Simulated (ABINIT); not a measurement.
# BaTiO3 (Barioperovskite) (Amm2) in ABINIT: reference runs

Aim: a first look at BaTiO3 (Barioperovskite) with PBE, on the cell as given.

Program: ABINIT 10.8.3 (patched build). These are calculated values, not measurements. Logs are shortened: lines on timing, memory, paths and dates and some standing lists are left out, and cuts for length are marked. The log counts tension as positive stress, the text compression.

### 1 Starting point

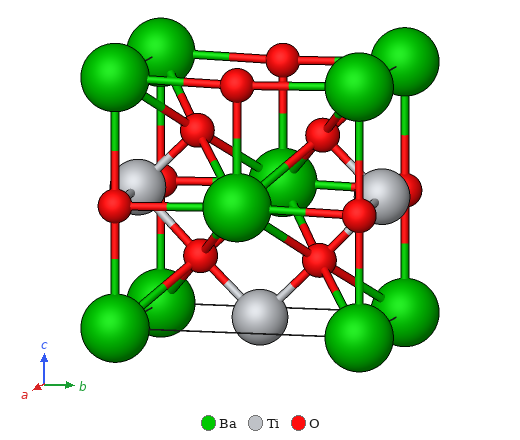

The structure, seen slightly off an axis (barium green, titanium light grey, oxygen red).

### 2 Single point, PBE

run.abi reads:

```
# Pseudopotentials
pp_dirpath "./"
pseudos "Ba.GGA_PBE-JTH.xml, Ti.GGA_PBE-JTH.xml, O.GGA_PBE-JTH.xml"

# Structure
acell 3.9855 4.0178203211 4.0178203211 Angstrom
rprim
     1.0000000000     0.0000000000     0.0000000000
     0.0000000000     0.7060793598     0.7081327119
     0.0000000000    -0.7060793598     0.7081327119
ntypat 3
znucl 56 22 8
natom 5
typat 1 2 3 3 3
xcart
     0.0000000000     0.0000000000     0.0000000000
     3.7657517348     0.0000000000     5.5098928297
     3.7657517348     2.6086451033     8.0491318867
     3.7657517348    -2.6086451033     8.0491318867
     0.0000000000     0.0000000000     5.2410651155
chkprim 0
chksymtnons 0
tolsym 1.0e-6

# Plane-wave basis
ecut 23.0
pawecutdg 45.0
pawxcdev 0

# k points
kptopt 1
ngkpt 7 7 7
nshiftk 1
shiftk 0.0 0.0 0.0

# Exchange and correlation
ixc 11

# Bands and occupations
nband 24
occopt 3
tsmear 0.00183747

# SCF cycle
nstep 100
tolvrs 1.0e-9

# Output
iomode 3
prtwf 0
prtden 0
prteig 0
prtebands 0
enunit 1
```

Potentials or basis: JTH PAW PBE v2.0.

The run is started by

```bash
> abinit run.abi > log 2>&1
```

run.abo:

```text
.Version 10.8.3 of ABINIT
 Symmetries : space group Am m 2 (# 38); Bravais oC (1-face-center ortho.)
================================================================================
 Values of the parameters that define the memory need of the present run
     intxc =       0    ionmov =       0      iscf =      17    lmnmax =      18
     lnmax =       6     mgfft =      36  mpssoang =       3    mqgrid =    3001
     natom =       5  nloc_mem =       2    nspden =       1   nspinor =       1
    nsppol =       1      nsym =       4    n1xccc =       1    ntypat =       3
    occopt =       3   xclevel =       2
       mpw =        2304          nfft =       46656          nkpt =          64
 PAW method is used; the additional fine FFT grid is defined by:
   mgfftf=        48    nfftf =    110592
================================================================================
================================================================================

--------------------------------------------------------------------------------
------------- Echo of variables that govern the present computation ------------
--------------------------------------------------------------------------------
 -outvars: echo values of preprocessed input variables --------
            acell      7.5315034748E+00  7.5925800300E+00  7.5925800300E+00 Bohr
              amu      1.37327000E+02  4.78800000E+01  1.59994000E+01
          chkprim           0
      chksymtnons           0
             ecut      2.30000000E+01 Hartree
           enunit           1
                       outvar_i_n : Printing only first  50 k-points.
              ixc          11
                       outvar_i_n : Printing only first  50 k-points.
         kptrlatt        7    0    0      0    7    0      0    0    7
          kptrlen      5.27205243E+01
            natom           5
            nband          24
            ngfft          36      36      36
          ngfftdg          48      48      48
             nkpt          64
            nstep         100
             nsym           4
           ntypat           3
                       prtocc : prtvol=0, do not print more k-points.
           occopt           3
        pawecutdg      4.50000000E+01 Hartree
         pawxcdev           0
           prtden           0
        prtebands           0
           prteig           0
            prtwf           0
            rprim      1.0000000000E+00  0.0000000000E+00  0.0000000000E+00
                       0.0000000000E+00  7.0607935980E-01  7.0813271190E-01
                       0.0000000000E+00 -7.0607935980E-01  7.0813271190E-01
          spgroup          38
           tolsym      1.00000000E-06
           tolvrs      1.00000000E-09
           tsmear      1.83747000E-03 Hartree
            typat      1  2  3  3  3
[... 191 lines left out ...]
 cartesian forces (eV/Angstrom) at end:
    1     -0.00000000000000    -0.00000000000000     0.15506663753257
    2     -0.00000000000000    -0.00000000000000     0.15592141341788
    3     -0.00000000000000     0.01108284157917    -0.26513738861698
    4     -0.00000000000000    -0.01108284157917    -0.26513738861698
    5     -0.00000000000000    -0.00000000000000     0.21928672628350
 frms,max,avg= 1.2577364E-01 2.6513739E-01   0.000E+00  0.000E+00  1.189E-03 e/A
 length scales=  7.531503474805  7.592580029986  7.592580029986 bohr
              =  3.985500000000  4.017820321100  4.017820321100 angstroms
 Fermi (or HOMO) energy (eV) =   5.08862   Average Vxc (eV)= -11.30788
 Eigenvalues (   eV  ) for nkpt=  64  k points:
 kpt#   1, nband= 24, wtk=  0.00292, kpt=  0.0000  0.0000  0.0000 (reduced coord)
 -52.38505  -28.61969  -28.61831  -28.60299  -20.68286  -12.74962  -12.08490  -12.06916
  -5.86299   -5.85730   -5.84142    1.84853    1.85076    1.85133    2.92854    2.98479
   3.03982    3.78254    3.88602    3.93036    6.00026    6.06328    6.21966    8.18917
 prteigrs : prtvol=0 or 1, do not print more k-points.

--- !EnergyTerms
iteration_state     : {dtset: 1, }
comment             : Components of total free energy in Hartree
kinetic             :  3.97004012697626E+01
hartree             :  2.94581063446101E+01
xc                  : -2.18717598260349E+01
Ewald energy        : -1.03458783776449E+02
psp_core            :  9.30123218575888E+00
local_psp           : -9.02682424579687E+01
PAW spherical_terms :  3.87992645130151E+00
internal            : -1.33259119809020E+02
'-kT*entropy'       : -1.44647682409235E-11
total_energy        : -1.33259119809034E+02
total_energy_eV     : -3.62616537992309E+03
...

--- !EnergyTermsDC
iteration_state     : {dtset: 1, }
comment             : '"Double-counting" decomposition of free energy'
band_energy         : -1.42988331889626E+01
Ewald energy        : -1.03458783776449E+02
psp_core            :  9.30123218575888E+00
xc_dc               : -2.77458854116830E+01
PAW spherical_terms :  2.94314911555422E+00
internal            : -1.33259121075782E+02
'-kT*entropy'       : -1.44647682409235E-11
total_energy_dc     : -1.33259121075796E+02
total_energy_dc_eV  : -3.62616541439344E+03
...

--- !EnergyTermsWithPAWCore
iteration_state     : {dtset: 1, }
comment             : 'Components of total free energy, including PAW core contributions'
Total energy        : -9.21556022607435E+03
Total energy DC     : -9.21556022734112E+03
Total energy (eV)   : -2.50768168784809E+05
Total energy DC (eV): -2.50768168819280E+05
...

 Cartesian components of stress tensor (hartree/bohr^3)
  sigma(1 1)= -1.22538686E-04  sigma(3 2)=  0.00000000E+00
  sigma(2 2)= -1.27000684E-04  sigma(3 1)=  0.00000000E+00
  sigma(3 3)= -1.05373155E-04  sigma(2 1)=  0.00000000E+00

-Cartesian components of stress tensor (GPa)         [Pressure=  3.4806E+00 GPa]
- sigma(1 1)= -3.60521263E+00  sigma(3 2)=  0.00000000E+00
- sigma(2 2)= -3.73648912E+00  sigma(3 1)=  0.00000000E+00
- sigma(3 3)= -3.10018526E+00  sigma(2 1)=  0.00000000E+00

== END DATASET(S) ==============================================================
================================================================================

 -outvars: echo values of variables after computation  --------
            acell      7.5315034748E+00  7.5925800300E+00  7.5925800300E+00 Bohr
           etotal     -1.3325912108E+02
            fcart     -0.0000000000E+00 -9.9264374111E-20  3.0155659824E-03
                      -0.0000000000E+00 -2.8500452297E-20  3.0321887268E-03
                      -0.0000000000E+00  2.1552695400E-04 -5.1561012898E-03
                      -0.0000000000E+00 -2.1552695400E-04 -5.1561012898E-03
                      -0.0000000000E+00 -1.5363696303E-20  4.2644478703E-03
            rprim      1.0000000000E+00  0.0000000000E+00  0.0000000000E+00
                       0.0000000000E+00  7.0607935980E-01  7.0813271190E-01
                       0.0000000000E+00 -7.0607935980E-01  7.0813271190E-01
           strten     -1.2253868649E-04 -1.2700068376E-04 -1.0537315529E-04
                       0.0000000000E+00  0.0000000000E+00  0.0000000000E+00
           xangst      0.0000000000E+00  0.0000000000E+00  0.0000000000E+00
                       1.9927500000E+00 -4.8845871076E-17  2.9157097180E+00
                       1.9927500000E+00  1.3804355391E+00  4.2594171591E+00
                       1.9927500000E+00 -1.3804355391E+00  4.2594171591E+00
                       0.0000000000E+00 -6.2076538080E-17  2.7734522181E+00
             xred      0.0000000000E+00  0.0000000000E+00  0.0000000000E+00
                       5.0000000000E-01  5.1239999967E-01  5.1239999967E-01
                       5.0000000000E-01  9.9183999934E-01  5.0523999969E-01
                       5.0000000000E-01  5.0523999969E-01  9.9183999934E-01
                       0.0000000000E+00  4.8739999968E-01  4.8739999968E-01
 Calculation completed.
```

Wall time 2.3 min (1 thread of Arm Neoverse V2, shared host); peak memory 0.21 GiB.

What came out:

| Property | Result |
| --- | --- |
| Free energy | -3626.1654 eV |
| Pressure | 3.5 GPa |
| Largest force | 0.265 eV/Å |
| Band gap on the k mesh | 1.94 eV, indirect (least direct gap 2.07 eV) |

Forces on the atoms (eV/Å):
```
Ba   0.000  0.000  0.155
Ti   0.000  0.000  0.156
O    0.000  0.011 -0.265
O    0.000 -0.011 -0.265
O    0.000  0.000  0.219
```

Stress tensor (GPa, compression positive):
```
3.61 0.00 0.00
0.00 3.74 0.00
0.00 0.00 3.10
```

Levels at points of the mesh, in eV from the valence-band top:
```
           k point  band 17  band 18  band 19  band 20  band 21  band 22  band 23  band 24
(0.00, 0.00, 0.00)    -1.02    -0.28    -0.17    -0.13     1.94     2.00     2.16     4.13
```

Caveat: this set's barium file shifts pressures by 1.5 GPa and gaps by 0.1 eV against other sets; spin-orbit coupling is left out, which moves the levels of the heavy elements; an odd mesh through Γ misses points on the zone boundary, where band edges often lie; the atomic spheres overlap. As with any semilocal functional, this PBE gap is likely too small.
